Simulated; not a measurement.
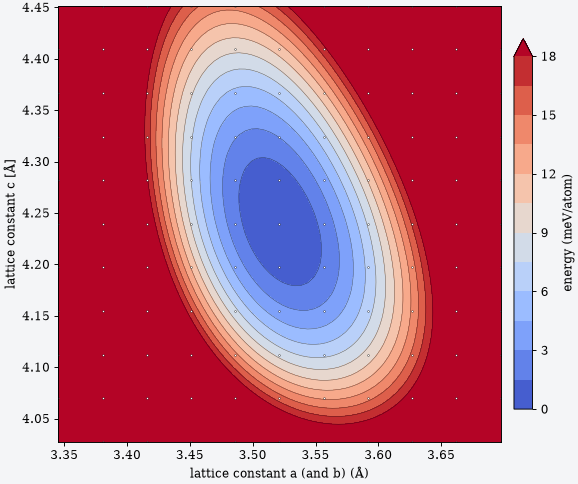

MgO (P6_3/mmc, No. 194; 4 atoms in the cell). 
- The energy is mapped over the lattice constants a and c of the conventional cell.
- Coordinates scanned: (1) lattice constant a (and b); (2) lattice constant c.
- Nothing is relaxed (symmetry fixes all fractional coordinates).
- The grid has 11 × 11 points.
- Energies are in meV/atom, from the lowest grid point.
- These are results of DFT PBE, scalar-relativistic, plane waves, PAW, not measurements. Settings: cutoff 520 eV, k-mesh 9×9×6 in the order of the run's cell vectors, gaussian smearing 0.05 eV, no spin polarisation.

In the figure: filled contours, dots at the grid points, one colour for all values above the top of the scale. Between grid points the surface is interpolated.

Question: Estimate the position of the minimum and the force constants in these coordinates.

Answer: The interpolated minimum is at lattice constant a (and b) ≈ 3.521 Å, lattice constant c ≈ 4.239 Å. The curvatures there are about 13 eV/Å² and 3.7 eV/Å², with a cross term of about 2.9 eV/Å² (per cell of 4 atoms). Round the minimum the valley is somewhat tilted: raising lattice constant a (and b) shifts the best value of lattice constant c downwards (coupling k₁₂/√(k₁₁k₂₂) about 0.4).

PAW datasets: the set soft_1.

Timing: the run behind this (4 atoms in its input) took 4.6 min (wall time) on one thread of Intel Xeon Platinum 8488C (Sapphire Rapids). Command: `dft run input.yaml --threads 1 --pin off --max-ram 2048MiB --backend cpu --events-out ev --progress --plain --runs-dir out`. The host was shared, so the time is rough. The program was a development build.
